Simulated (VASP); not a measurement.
The compound is MgO2 (space group R-3m, No. 166), taken as a cell listed in the Materials Project, as set up for an electronic-structure calculation.

```
Mg O
1.0
     3.20952    0.00000    0.00000
    -1.60476    2.77953    0.00000
     0.00000    0.00000   10.48194
Mg O
3 6
Cartesian
  0.0000 0.0000 0.0000
  1.6048 0.9265 3.4940
  0.0000 1.8530 6.9880
  1.6048 0.9265 9.4814
  1.6048 0.9265 7.9885
  0.0000 1.8530 2.4935
  0.0000 1.8530 1.0005
  0.0000 0.0000 5.9874
  0.0000 0.0000 4.4945
```

Describe how the polyhedra about Mg are linked (bonds: Mg–O below 2.4 Å).

Mg: MgO6 octahedron, sharing edges with six neighbours.

They form layers of edge-sharing octahedra parallel to (001).

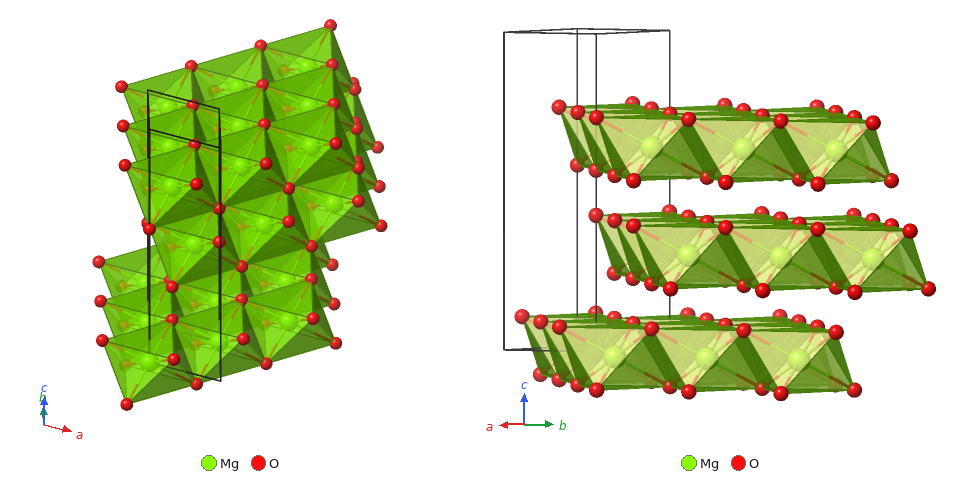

Polyhedra are drawn about Mg (bonds: Mg–O below 2.4 Å); other atoms are plain spheres. Two views of the same piece.

The PBEsol single point behind this (3 atoms in its input) took 47 s on one MPI rank of Intel Xeon Platinum 8488C (Sapphire Rapids). The command was `mpirun -np 1 vasp_std > vasp.out`. The host was shared with other jobs, which can slow a run.
